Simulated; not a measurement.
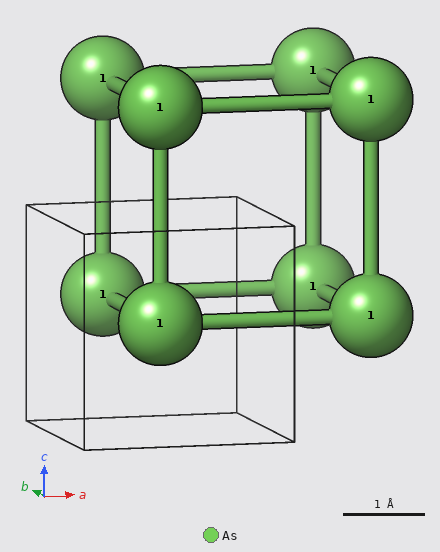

Reference structure: a symmetric starting cell of As. Style: ball-and-stick. Shown: the cell of the calculation, repeated 2 × 2 × 2 with one cell outlined, slightly off an axis.

Computed with DFT PBE, scalar-relativistic, plane waves, PAW. (plane-wave cutoff 420 eV; k-point mesh 16 × 16 × 16; occupations gaussian; smearing width 0.1 eV; no spin polarisation)

Change: All lengths are scaled by −3.2 % (volume −9.2 %), the atoms keeping their fractional coordinates. No relaxation follows. The starting cell wasn't computed here and needn't be at equilibrium, so the pressure needn't be due to the change alone.

Predict the response.

Answer. The pressure is 13.0 GPa (not all of it need come from the change, since the unchanged cell can be under pressure at this level too). All forces vanish by symmetry. Some distances before and after: As–As 2.704 → 2.618 Å. The space group stays Pm-3m (No. 221).

Drawn alike, the variant:

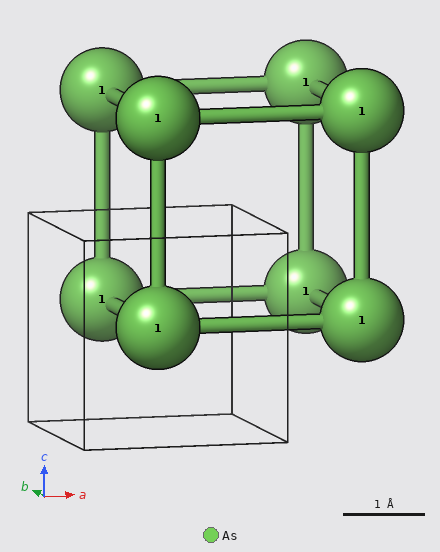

Run time: the PBE single point behind this needed 5.6 s of wall time on one thread (processor not recorded). The command was `dft run input.yaml --threads 1 --pin off --max-ram 1331MiB --backend cpu --events-out ev --progress --plain --runs-dir out`. The program was a development build.
